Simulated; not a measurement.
Given this structure:

```
Al Ga N
1.0
     4.46757    0.00000    0.00000
     0.00000    4.46757    0.00000
     0.00000    0.00000    4.46757
Al Ga N
1 3 4
Direct
  0.00000 0.00000 0.00000
  0.50000 0.50000 0.00000
  0.50000 0.00000 0.50000
  0.00000 0.50000 0.50000
  0.75503 0.75503 0.24497
  0.75503 0.24497 0.75503
  0.24497 0.75503 0.75503
  0.24497 0.24497 0.24497
```

What crystal do these data define?

The stoichiometry is AlGa3N4. The symmetry is that of P-43m (No. 215), on a primitive cubic lattice. The cell holds 8 atoms (1 Al, 3 Ga, 4 N), Z = 1. Al bonds to four N in a tetrahedral arrangement at 1.90 Å. The Ga atoms are each bonded to four N in a tetrahedral arrangement at 1.95 Å. Around each N lie three Ga and one Al in a tetrahedral arrangement (1.95 Å to Ga, 1.90 Å to Al). The bonds build a three-dimensional framework.

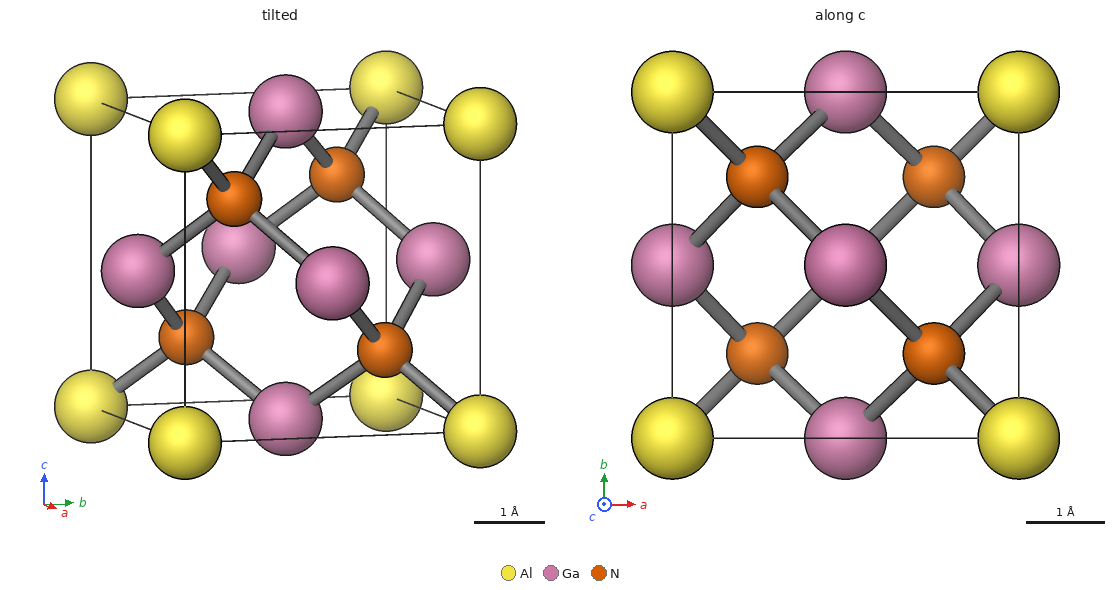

Crystal structure, ball-and-stick style, seen slightly off an axis and along the c axis. The frame is the conventional unit cell; atoms at its boundary are shown with their periodic copies.

Source of the structure: a structure listed in the Materials Project. Earlier steps of the study, as a rule a relaxation of our own, may have changed the cell and positions, so they can lie some per cent off the listed ones. It was run through an electronic-structure code as a DFT input.

Run time: the PBEsol phonon run behind this took 1.9 min of wall time on 4 threads of Intel Xeon 6975P-C (Granite Rapids), with a peak memory of 2 GiB. Launch command: `dft run input.yaml --threads 4 --pin off --max-ram 12288MiB --backend cpu --events-out ev --progress --plain --runs-dir out`. The host was shared, so the time is rough. The program was a development build.
